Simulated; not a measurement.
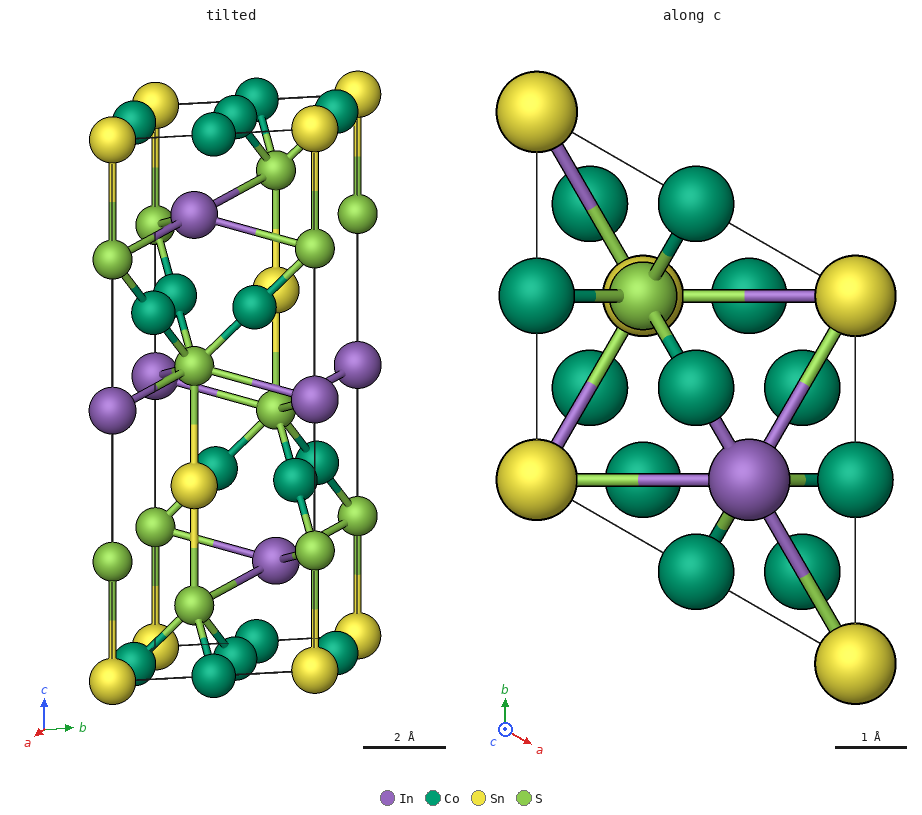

An orthographic ball-and-stick view of the structure, slightly off an axis and along the c axis. The conventional unit cell is outlined; an atom on or near a face, edge or corner is repeated at each equivalent position.

InCo$_{3}$SnS$_{2}$, space group R-3m (No. 166), a = 5.252 Å, b = 5.252 Å, c = 13.527 Å, α = 90.00°, β = 90.00°, γ = 120.00°. Starting structure: a structure listed in the Materials Project. Earlier steps of the study may have refined or changed the cell and positions. It was run through an electronic-structure code as a DFT input.

This one geometry was computed with an electronic-structure code (DFT, plane waves, PAW) at six levels of theory: dielectric-dependent PBE0 (fraction 1/eps_inf of PBE), Hartree-Fock, HSE06, PBE0, LDA and PBE with spin-orbit coupling. It was relaxed beforehand with r2SCAN.

Q: Which level gives the highest pressure at this volume, and what does that say about its equilibrium volume?

A: Highest: Hartree-Fock (22.0 GPa), which points to the largest equilibrium volume. Lowest, with the smallest volume: LDA (-6.8 GPa). Levels within 0.5 GPa of each other can't be told apart.

Q: How does the band gap change with the level of theory?

A: LDA: a gap of 0.18 eV, indirect; PBE with spin-orbit coupling: a gap of 0.18 eV, indirect; dielectric-dependent PBE0 (fraction 1/eps_inf of PBE): a gap of 0.28 eV, indirect; HSE06: a gap of 0.72 eV, indirect; PBE0: a gap of 1.37 eV, indirect; Hartree-Fock: a gap of 2.51 eV, indirect.

Q: Collect the results in a table.

A:
| level | cutoff (eV) | k-mesh of the run's cell | gap (eV) | pressure (GPa) |
| --- | --- | --- | --- | --- |
| dielectric-dependent PBE0 (fraction 1/eps_inf of PBE) | 420 | 4×4×4 | 0.28 | 2.8 |
| Hartree-Fock | 420 | 4×4×4 | 2.51 | 22.0 |
| HSE06 | 420 | 4×4×4 | 0.72 | -1.1 |
| PBE0 | 420 | 4×4×4 | 1.37 | -1.2 |
| LDA | 420 | 6×6×6 | 0.18 | -6.8 |
| PBE with spin-orbit coupling | 420 | 6×6×6 | 0.18 | 3.4 |

Gaps are taken on the k-mesh, the band path or extra points of each run.

Time and hardware: 6 timed runs behind this (inputs of 7 atoms) took 2.1 s to 1.8 min of wall time each (median 82 s), on 4 threads of AMD EPYC 9R45 (Zen 5). For example: LDA single point, 2.1 s; HSE06 single point, 81 s; PBE0 single point, 82 s. Launch command: `dft run input.yaml --threads 4 --pin off --max-ram 7372MiB --backend cpu --events-out ev --progress --plain --runs-dir out`. Each time covers all that its run computed. The hosts were shared, and the program was a development build.
